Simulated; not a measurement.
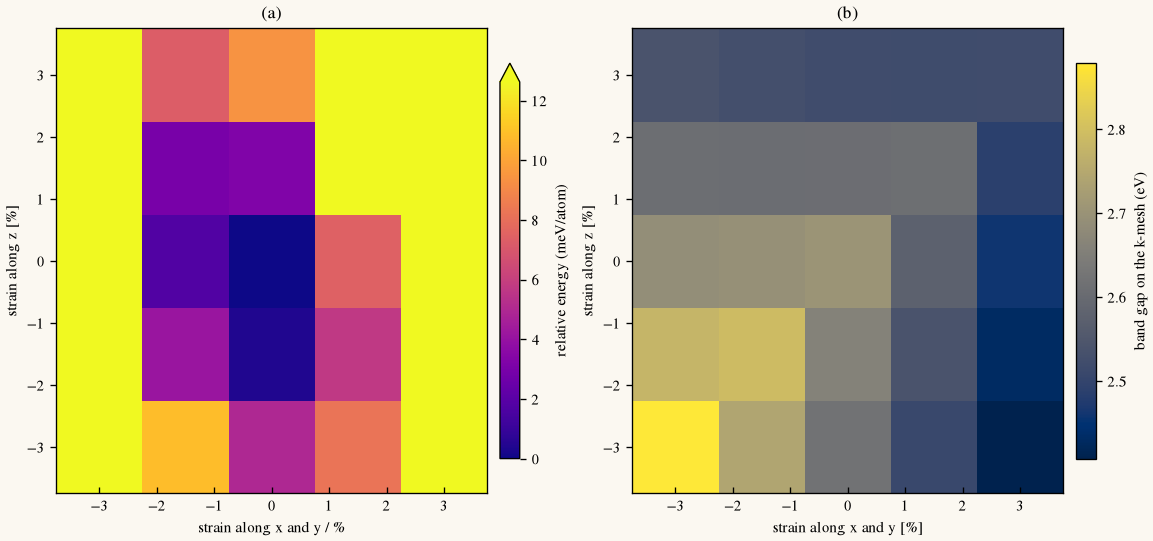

MgS (Fm-3m, No. 225; 2 atoms in the cell). The cell is strained homogeneously, by one strain along x and y and another along z, with fractional coordinates fixed (x, y and z along the cube axes). Coordinates scanned: (1) strain along x and y; (2) strain along z. The grid has 5 × 5 points. Energies: meV/atom, counted from the lowest grid point. The reference cell is the one listed in the database, not relaxed at this level. Theory: DFT PBEsol, scalar-relativistic, plane waves, PAW. Settings: cutoff 420 eV, k-mesh 8×8×8, gaussian smearing 0.05 eV, no spin polarisation.

Panel (a) is the energy and panel (b) the computed band gap on the k-mesh on the same grid.

Drawn: one coloured cell a grid point, one colour for all values above the top of the scale.

How does the band gap on the k-mesh vary over the map, and what is it at the lowest grid point?

Answer. It runs from 2.41 eV at strain along x and y = 3.0 %, strain along z = −3.0 % to 2.88 eV at strain along x and y = −3.0 %, strain along z = −3.0 %. At the lowest grid point, strain along x and y = 0.0 %, strain along z = 0.0 %, it is 2.70 eV.

```
strain along z ↓, strain along x and y →  −3.0  −1.5   0.0   1.5   3.0
                                     3.0  2.54  2.53  2.52  2.52  2.52
                                     1.5  2.61  2.61  2.61  2.61  2.49
                                     0.0  2.69  2.69  2.70  2.57  2.46
                                    −1.5  2.78  2.79  2.66  2.54  2.43
                                    −3.0  2.88  2.74  2.62  2.51  2.41
```
